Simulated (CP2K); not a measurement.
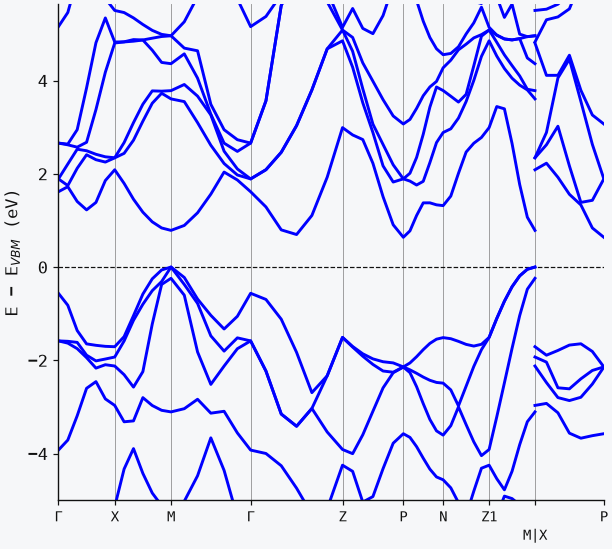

Band structure. Energies are counted from the top of the valence band. The path has few k points, so lines between them are rough.

**Which Bravais lattice do the labels of the path belong to?**

A body-centred tetragonal lattice: the path Γ–X–M–Γ–Z–P–N–Z1–M|X–P runs through the special points of its Brillouin zone.

This input was run:

```
&GLOBAL
  PROJECT si_bands
  RUN_TYPE ENERGY_FORCE
  PRINT_LEVEL LOW
&END GLOBAL
&FORCE_EVAL
  METHOD QS
  STRESS_TENSOR ANALYTICAL
  &DFT
    BASIS_SET_FILE_NAME BASIS_MOLOPT_UZH
    POTENTIAL_FILE_NAME POTENTIAL_UZH
    &MGRID
      CUTOFF 675
      REL_CUTOFF 60
      NGRIDS 5
    &END MGRID
    &QS
      METHOD GPW
      EPS_DEFAULT 1.0E-10
    &END QS
    &KPOINTS
      SCHEME MONKHORST-PACK 8 8 8
      GAMMA_CENTERED T
      SYMMETRY T
      SYMMETRY_BACKEND SPGLIB
    &END KPOINTS
    &SCF
      SCF_GUESS ATOMIC
      EPS_SCF 1.0E-6
      MAX_SCF 100
      ADDED_MOS 14
      CHOLESKY OFF
      EPS_EIGVAL 1.0E-7
      &DIAGONALIZATION ON
        ALGORITHM STANDARD
      &END DIAGONALIZATION
      &MIXING ON
        METHOD BROYDEN_MIXING
        ALPHA 0.4
        BETA 1.5
        NBUFFER 8
      &END MIXING
      &SMEAR ON
        METHOD FERMI_DIRAC
        ELECTRONIC_TEMPERATURE [K] 580.226
      &END SMEAR
    &END SCF
    &XC
      &XC_FUNCTIONAL
        &MGGA_X_R2SCAN
        &END MGGA_X_R2SCAN
        &MGGA_C_R2SCAN
        &END MGGA_C_R2SCAN
      &END XC_FUNCTIONAL
    &END XC
    &PRINT
      &KPOINTS ON
      &END KPOINTS
      &MULLIKEN ON
      &END MULLIKEN
      &MO ON
        ENERGIES T
        OCCUPATION_NUMBERS T
        &EACH
          QS_SCF 0
        &END EACH
        ADD_LAST NUMERIC
      &END MO
      &LOWDIN ON
      &END LOWDIN
      &HIRSHFELD ON
        SHAPE_FUNCTION DENSITY
      &END HIRSHFELD
      &BAND_STRUCTURE
        FILE_NAME bands.bs
        ADDED_MOS 6
        &KPOINT_SET
          UNITS B_VECTOR
          NPOINTS 6
          SPECIAL_POINT GAMMA 0.00000000 0.00000000 0.00000000
          SPECIAL_POINT X 0.00000000 0.00000000 0.50000000
          SPECIAL_POINT M -0.50000000 0.50000000 0.50000000
          SPECIAL_POINT GAMMA 0.00000000 0.00000000 0.00000000
          SPECIAL_POINT Z 0.33354524 0.33354524 -0.33354524
          SPECIAL_POINT P 0.25000000 0.25000000 0.25000000
          SPECIAL_POINT N 0.00000000 0.50000000 0.00000000
          SPECIAL_POINT Z1 -0.33354524 0.66645476 0.33354524
          SPECIAL_POINT M -0.50000000 0.50000000 0.50000000
        &END KPOINT_SET
        &KPOINT_SET
          UNITS B_VECTOR
          NPOINTS 6
          SPECIAL_POINT X 0.00000000 0.00000000 0.50000000
          SPECIAL_POINT P 0.25000000 0.25000000 0.25000000
        &END KPOINT_SET
      &END BAND_STRUCTURE
    &END PRINT
  &END DFT
  &SUBSYS
    &CELL
      A 5.0806226073 0.0000000000 0.0000000000
      B -3.6258534140 3.5589202151 0.0000000000
      C -0.7273845966 -1.7794601076 4.7028884158
      PERIODIC XYZ
    &END CELL
    &COORD
      SCALED
      Si  0.8211989400 0.1788010600 0.0000000000
      Si  0.1788010600 0.8211989400 0.0000000000
      Si  0.8211989400 0.8211989400 0.6423978800
      Si  0.1788010600 0.1788010600 0.3576021200
    &END COORD
    &KIND Si
      BASIS_SET TZVP-MOLOPT-SCAN-GTH-q4
      POTENTIAL GTH-SCAN-q4
    &END KIND
    &PRINT
      &ATOMIC_COORDINATES ON
      &END ATOMIC_COORDINATES
      &CELL ON
      &END CELL
    &END PRINT
  &END SUBSYS
  &PRINT
    &FORCES ON
    &END FORCES
    &STRESS_TENSOR ON
    &END STRESS_TENSOR
  &END PRINT
&END FORCE_EVAL
```

System: Si, space group I4/mmm (No. 139), 4 atoms in the primitive cell.

Computed with CP2K: r2SCAN, POTENTIAL_UZH Si GTH-SCAN-q4; TZVP-MOLOPT-SCAN-GTH basis, no spin polarisation, no spin-orbit coupling, 8×8×8 k mesh.

**Read off the fundamental gap and say whether it is direct.**

The material is gapped. The gap along this path is 0.64 eV and indirect, from the valence-band top at M to the conduction-band bottom at P; the smallest direct gap is 0.79 eV, at M.

**How many bands meet at the valence-band top?**

Two bands meet at the valence-band top at M: it is doubly degenerate (spin aside).

**How much do the top valence band and the lowest conduction band disperse along the path?**

The top valence band spans 2.7 eV and the lowest conduction band 2.8 eV.

The basis of atomic orbitals isn't converged, which shifts gaps and empty levels. LDA, GGA and most meta-GGA functionals understate gaps. This isn't the form of Si at room conditions, which is diamond. In reduced coordinates of the cell that was run, X is (0, 0, 0.5), M is (−0.5, 0.5, 0.5), Z is (0.334, 0.334, −0.334), P is (0.25, 0.25, 0.25), N is (0, 0.5, 0) and Z1 is (−0.334, 0.666, 0.334).

Cost: the r2SCAN band structure behind this (4 atoms in its input) took 36 s on 4 MPI ranks of Arm Neoverse V2. Launch command: `OMP_NUM_THREADS=1 mpirun -n 4 cp2k.psmp -i si_bands.inp -o si_bands.out`. The host was shared with other jobs, which can slow a run.
